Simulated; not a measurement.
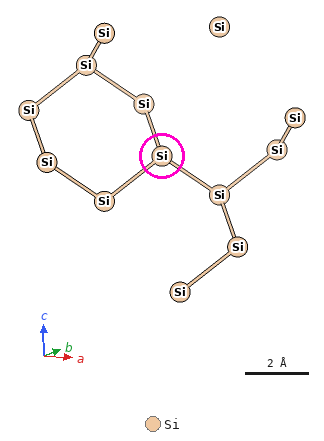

Perfect Si. Style: ball-and-stick. Shown: the atoms within 4.6 Å of one point, in a slice 3.4 Å thick across the line of sight, from a free direction.

Level of theory: DFT PBE, scalar-relativistic, plane waves, PAW. Settings: plane-wave cutoff 420 eV; k-point mesh 3 × 3 × 3; occupations gaussian; smearing width 0.01 eV; collinear spin. The cell is small and the k-mesh coarse, so the numbers are rough. A uniform background neutralises the charged cell. The axes drawn are those of the host's conventional cell.

A silicon atom is replaced by hafnium at the ringed place, in charge state +1. The supercell has 40 sites, and the atoms are relaxed at the host's cell.

### Predict the relaxed surroundings of the defect.

In the host the Si atom has 4 Si at 2.37 Å; the Hf atom ends with 4 Si at 2.61 Å. Of the host's atoms, a silicon atom moves furthest from its site, by 0.24 Å.

The relaxed defect, seen from the same direction:

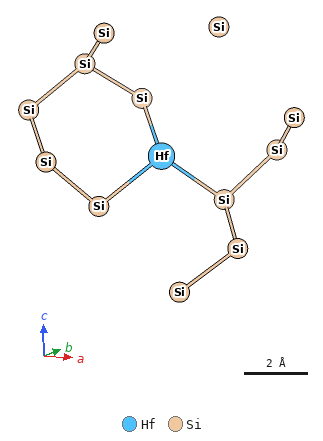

Wall-clock times with 40 atoms in the input, where recorded: PBE single point, 7.4 s on 4 threads of Arm Neoverse V2; PBE relaxation, 7.2 min on 4 threads of Arm Neoverse N1. The times give a sense of scale, and aren't a controlled comparison. The machines were shared, and the program was a development build.
